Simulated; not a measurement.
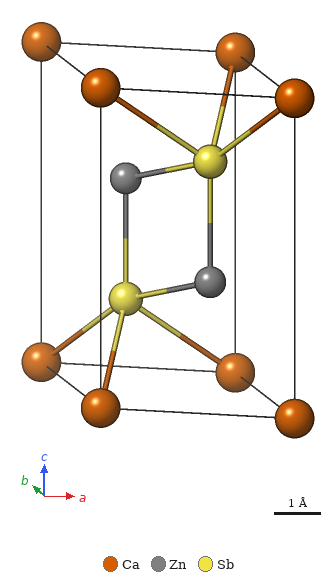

Phonons of crystalline CaZn$_{2}$Sb$_{2}$, space group P-3m1 (No. 164), at the zone centre. The picture is a ball-and-stick view of the cell of the calculation, seen slightly off an axis.

All numbers below come from an electronic-structure code, DFT PBEsol, scalar-relativistic, plane waves, PAW.

Input file:
```yaml
crystal:
  lattice:
    - [4.4143192362, 0.0, 0.0]
    - [-2.2071596181, 3.8229125989, 0.0]
    - [0.0, 0.0, 7.3293057243]
  atoms:
    - { symbol: Ca, position: [0.0, 0.0, 0.0] }
    - { symbol: Zn, position: [0.3333333333, 0.6666666667, 0.6327956194] }
    - { symbol: Zn, position: [0.6666666667, 0.3333333333, 0.3672043806] }
    - { symbol: Sb, position: [0.3333333333, 0.6666666667, 0.2565932887] }
    - { symbol: Sb, position: [0.6666666667, 0.3333333333, 0.7434067113] }
basis:
  ecutwfc: 420
kpoints:
  mp_grid: { grid: [12, 12, 6] }
hamiltonian:
  xc: pbesol
scf:
  occupations: { method: fermi_dirac, width: 0.15 }
output:
  eigenvalues: true
phonons:
  method: dfpt
  eigenvectors: true
```

Run as
```bash
dft run input.yaml --threads 2 --pin off --max-ram 7168MiB --backend cpu --events-out ev --progress --plain --runs-dir out
```

The frequencies depend somewhat on the k-mesh and the smearing.

Question: Which optical modes does it have, at what frequencies, and is it stable there?

Answer: The calculation's cell holds 5 atoms, so there are 12 optical modes, in 8 levels. The optical modes span 2E_g + 2A₁g + 2E_u + 2A₂u. No level is unstable.

```tsv
level	symmetry	frequency (cm⁻¹)	activity
1	E_g	42	Raman-active
2	A₁g	96	Raman-active
3	E_u	135	infrared-active
4	A₂u	141	infrared-active
5	A₁g	142	Raman-active
6	E_u	170	infrared-active
7	E_g	171	Raman-active
8	A₂u	183	infrared-active
```

In this calculation the crystal has no gap, so free carriers would screen its infrared response.

The modes drawn as arrows (one member of each degenerate set), 6 of the levels:

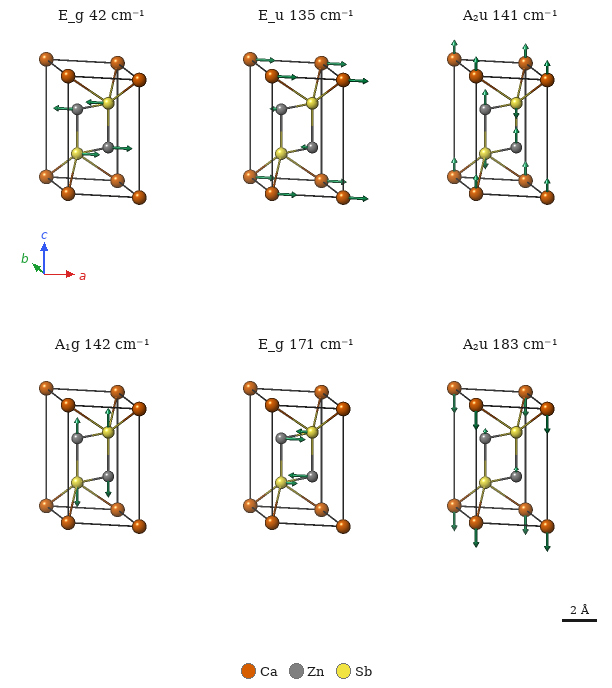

Cost: the PBEsol phonon run behind this took 6.5 min on 2 threads of AMD EPYC 7R32 (Zen 2), with a peak memory of 3.9 GiB. The host was shared with other jobs. The program was a development build.
